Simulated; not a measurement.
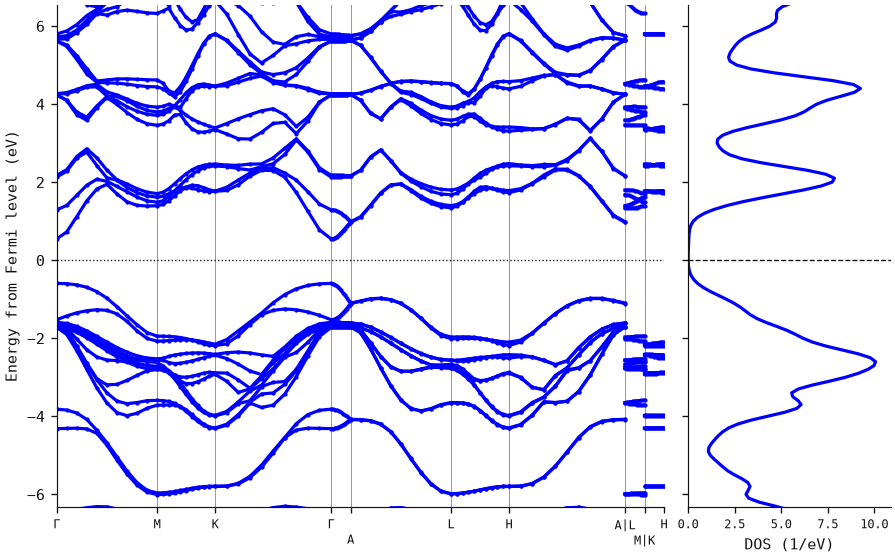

Band structure and density of states. Energies are counted from the Fermi level. The DOS curve is built from the levels of the k mesh with Gaussians 0.55 eV wide, which also blur the band edges; ripples of that width can come from the mesh.

System: InSe, space group P-6m2 (No. 187), 8 atoms in the cell; a = 4.047 Å, c = 18.052 Å (hexagonal axes).

r2SCAN, built-in PAW, no spin polarisation, no spin-orbit coupling, 8×8×2 k mesh, 500 eV cutoff.

Q: Metal, semiconductor or insulator, and what is the gap?

A: The material is gapped. The gap along this path is 1.14 eV and direct: both edges lie at Γ.

Q: How much do the top valence band and the lowest conduction band disperse along the path?

A: The top valence band spans 1.6 eV and the lowest conduction band 1.8 eV.

Q: Where is the tallest peak of the filled states in the window?

A: Within the window shown, the tallest peak of the filled states lies 2.0 eV under the valence-band top, at about 10 states per eV and cell.

Q: How many bands meet at the valence-band top?

A: The top valence level at Γ is a single band, not degenerate (spin aside).

Spin-orbit coupling is left out, which matters for In and Se. The PAW data sets were made with another functional. LDA, GGA and most meta-GGA functionals understate gaps. Most measured crystals of this composition in the Crystallography Open Database have another space group (No. 160).

The r2SCAN band structure behind this (8 atoms in its input) took 24 s on 4 threads of Intel Xeon 6975P-C (Granite Rapids). The command was `dft run input.yaml --threads 4 --pin off --max-ram 11264MiB --backend cpu --events-out ev --progress --plain --runs-dir out`. The host was shared with other jobs. The program was a development build.
